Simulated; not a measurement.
```cif
data_structure
_symmetry_space_group_name_H-M 'P 1'
_symmetry_Int_Tables_number 1
_cell_length_a 3.7427
_cell_length_b 3.7427
_cell_length_c 3.7427
_cell_angle_alpha 90.000
_cell_angle_beta 90.000
_cell_angle_gamma 90.000
_cell_volume 52.43
loop_
_atom_site_label
_atom_site_type_symbol
_atom_site_fract_x
_atom_site_fract_y
_atom_site_fract_z
_atom_site_occupancy
C1 C 0.25000 0.25000 0.25000 1
C2 C 0.75000 0.75000 0.25000 1
C3 C 0.25000 0.75000 0.75000 1
C4 C 0.75000 0.25000 0.75000 1
O1 O 0.00000 0.00000 0.00000 1
O2 O 0.50000 0.50000 0.50000 1
```

Space group Pn-3m.

Level of theory: DFT PBEsol, scalar-relativistic, plane waves, PAW.

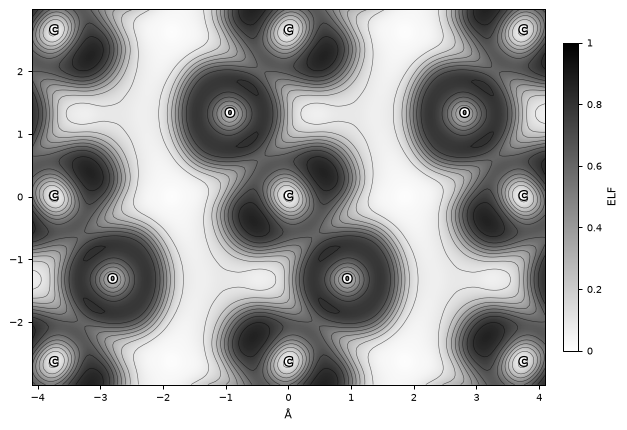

C2O. Electron localisation function on the (11̄0) plane of the conventional cell.

Describe what can be read from this map.

The section cuts through C and O sites.
C–O (1.62 Å): the ELF peaks at about 0.80 in the valence shell of O, 0.5 Å from its nucleus, and drops to about 0.60 between the two atoms.

The PBEsol cell relaxation behind this (6 atoms in its input) needed 16 s of wall time on one thread of Arm Neoverse V1, with a peak memory of 0.34 GiB. The host was shared, and the program was a development build.
